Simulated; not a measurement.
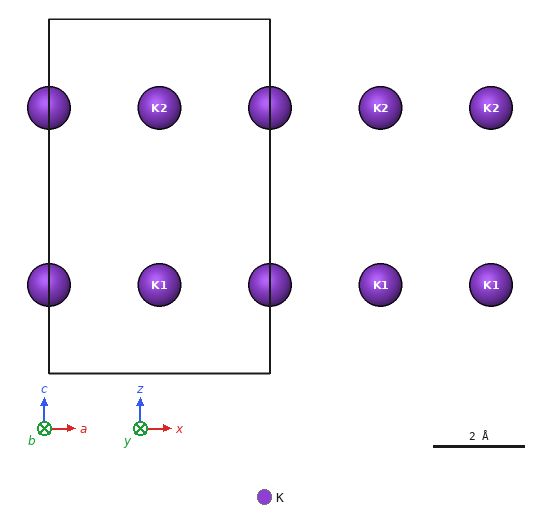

A crystal of K (Cmcm): the cell is strained in shear in the xz plane, with the atoms kept at their fractional coordinates. x, y and z are the Cartesian axes of the input. The picture shows the reference cell. A ball-and-stick model of the conventional cell (2 times the calculation's cell), repeated 2 × 2 × 1 with one cell outlined, seen along the b axis. Lengths and directions refer to the drawn axes.

These are results of an electronic-structure code, DFT PBEsol, scalar-relativistic, plane waves, PAW, not measurements. Settings: plane-wave cutoff 420 eV; k-point mesh 12 × 12 × 6; occupations gaussian; smearing width 0.15 eV; no spin polarisation. Energies (free energies at the smearing named) are counted from the cell as listed in its source, which wasn't relaxed.

```
K
1.0
     2.43796   -4.04761    0.00000
     2.43796    4.04761    0.00000
     0.00000    0.00000    7.81180
K
2
Direct
  0.82061 0.17939 0.25000
  0.17939 0.82061 0.75000
```

Give the energy at each point (the strain: −0.040, −0.030, −0.020, −0.010, 0.000, 0.010, 0.020, 0.025, 0.030, 0.035, 0.040).

Answer.
| engineering shear strain | E − E(ref) (meV/atom) |
| --- | --- |
| −0.040 | 0.52 |
| −0.030 | 0.29 |
| −0.020 | 0.13 |
| −0.010 | 0.03 |
| 0.000 | 0.00 |
| 0.010 | 0.03 |
| 0.020 | 0.13 |
| 0.025 | 0.21 |
| 0.030 | 0.29 |
| 0.035 | 0.40 |
| 0.040 | 0.52 |

Points that are alike by symmetry were computed once.

Of the computed points the lowest is at the strain 0.00, 0.00 meV/atom. The curvature at zero strain, (1/V) d²E/dε², is about 1.4 GPa; it is C₅₅ with clamped ions. The distortion takes the space group from Cmcm to C2/c. At the strain −0.04 the cell of the drawing goes a 4.876 → 4.877 Å, c 7.812 → 7.813 Å, β 90.0° → 92.3°.

As a plot (hollow markers are points alike by symmetry):

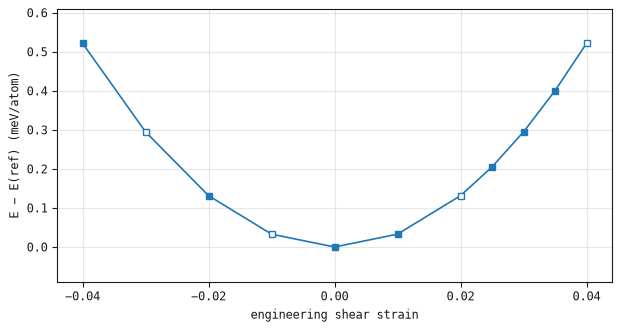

Time and hardware: 7 of the runs behind this (PBEsol single point; inputs of 2 atoms) needed 8.4 to 11 s of wall time each (median 10 s), on one thread (processor not recorded). Launch command: `dft run input.yaml --threads 1 --pin off --max-ram 1228MiB --backend cpu --events-out ev --progress --plain --runs-dir out`. The program was a development build.
